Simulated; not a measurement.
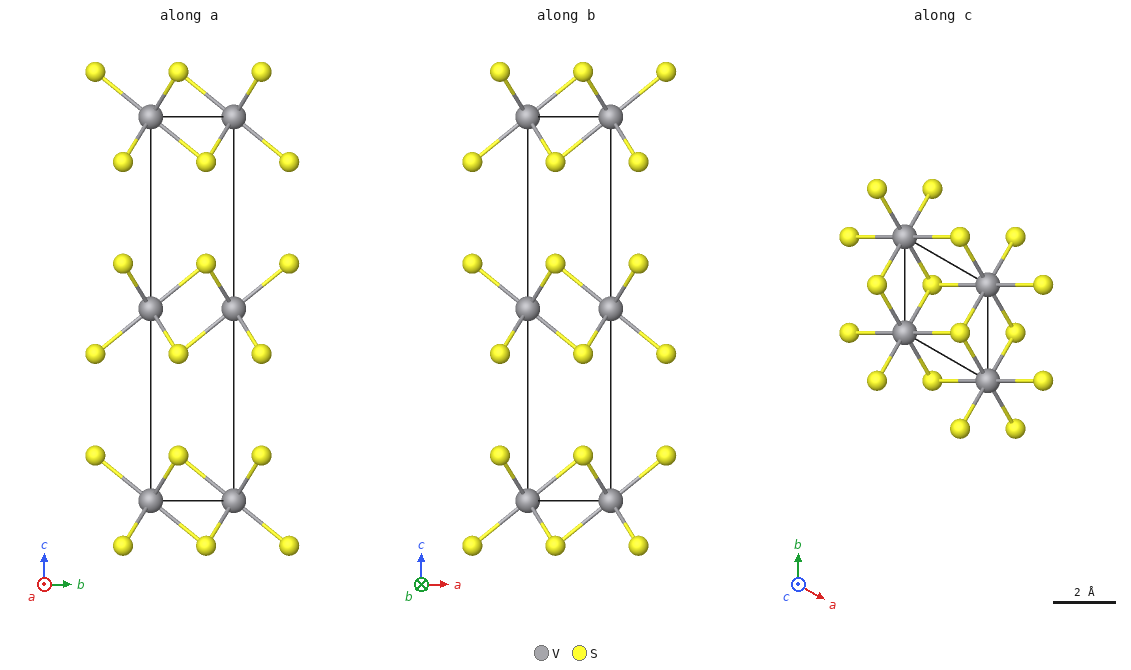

We look at a ball-and-stick model of the crystal along the a axis, along the b axis and along the c axis. The parallelepiped is the conventional unit cell. Some neighbours outside the box are added.

The composition is VS2.

Q: What does the coordination shell of V look like?

A: Six S in a distorted octahedral arrangement at about 2.3 Å. Some metal-metal contacts may not be counted.

Q: What is S bonded to?

A: Three V in a trigonal pyramidal arrangement at about 2.3 Å.

Q: How far does the bonding extend?

A: The contacts within bonding distance build VS2 layers parallel to (001).

The structure was taken from a structure listed in the Materials Project. Earlier steps of the study may have refined or changed the cell and positions. It was run through an electronic-structure code as a DFT input.

At this level of theory the cell isn't at rest (compressed, at 4 GPa), so its distances can differ from those at equilibrium, the more so the softer the solid.

The r2SCAN single point behind this (6 atoms in its input) took 2.6 min of wall time on one thread of Intel Xeon 6975P-C (Granite Rapids), with a peak memory of 1.1 GiB. The host was shared, so the time is rough. The program was a development build.
